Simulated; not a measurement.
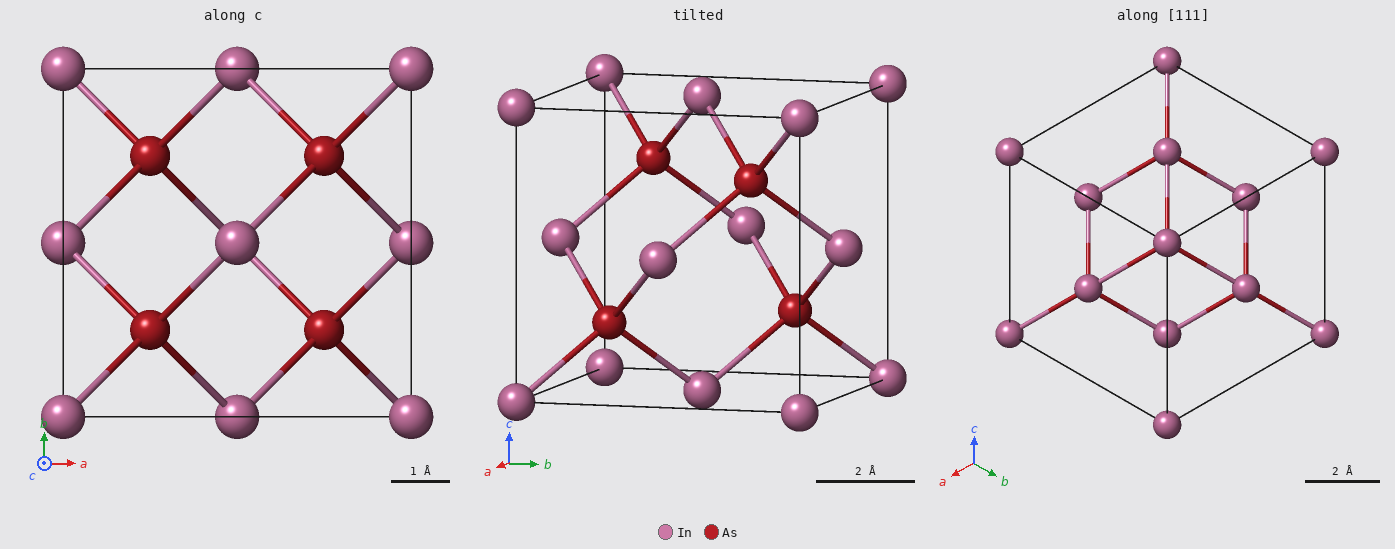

This ball-and-stick model is shown along the c axis, slightly off an axis and along [111]. Lines trace the edges of the conventional unit cell.

Cell parameters: a = 6.09 Å, b = 6.09 Å, c = 6.09 Å, α = 90.00°, β = 90.00°, γ = 90.00°.

Question: Work out the formula from the picture.

Answer: InAs. The cell holds 4 In, 4 As, counting shared atoms by their share.

Question: What are the crystal system and the lattice centring?

Answer: Face-centred cubic.

Question: Which space group does it belong to?

Answer: F-43m (No. 216), with In on 4a and As on 4d.

Question: To which structure type does it belong?

Answer: Zinc blende (sphalerite type).

Question: What is As bonded to?

Answer: Each As has four In in a tetrahedral arrangement at about 2.6 Å.

Question: What extended units do the bonds make?

Answer: The bonds build a three-dimensional framework.

Source of the structure: a structure based on an entry of the Crystallography Open Database. Earlier steps of the study, as a rule a relaxation of our own, may have changed the cell and positions, so they can lie some per cent off the listed ones. It went into a calculation with the program.

A run of the PBEsol single point behind this (2 atoms in its input) took 13 s of wall time on 2 threads of Arm Neoverse V2, with a peak memory of 0.64 GiB. Command: `dft run input.yaml --threads 2 --pin off --max-ram 5120MiB --backend cpu --events-out ev --progress --plain --runs-dir out`. The host was shared, and the program was a development build.
